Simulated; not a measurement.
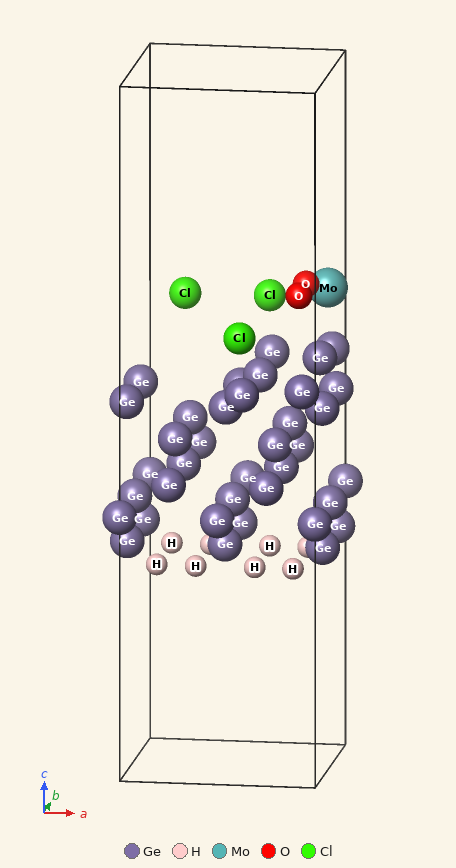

This spheres-only model is shown from the side at a slight tilt. The box is the simulation cell; atoms on or close to its faces, edges and corners are drawn wherever they repeat.

Ge₂₄MoH₈Cl₂O₂, a = 8.06 Å, b = 8.06 Å, c = 29.03 Å, α = 90.00°, β = 90.00°, γ = 90.00°.

All computed values are from the program, DFT PBE+D3(BJ), scalar-relativistic, plane waves, PAW. Settings: E_cut = 420 eV, 3×3×1 k-mesh, Gaussian smearing of 0.1 eV, no spin polarisation.

**What does the calculation say: metal or gapped?**

A semiconductor at this level, with a gap of 0.45 eV on the k-mesh (the true edges may lie between mesh points, so the gap can be somewhat smaller).

Provenance: a structure based on an entry of the Crystallography Open Database, from which, or from its relaxed cell, a slab was cut and an adsorbate added. The atoms were relaxed in a fixed cell with DFT PBE+D3(BJ), scalar-relativistic, plane waves, PAW, but for twelve held in place.

Timing: a run of the PBE+D3(BJ) relaxation behind this (37 atoms in its input) took 31 min on 8 threads of Arm Neoverse V2, with a peak memory of 8.5 GiB. The host was shared, and the program was a development build.
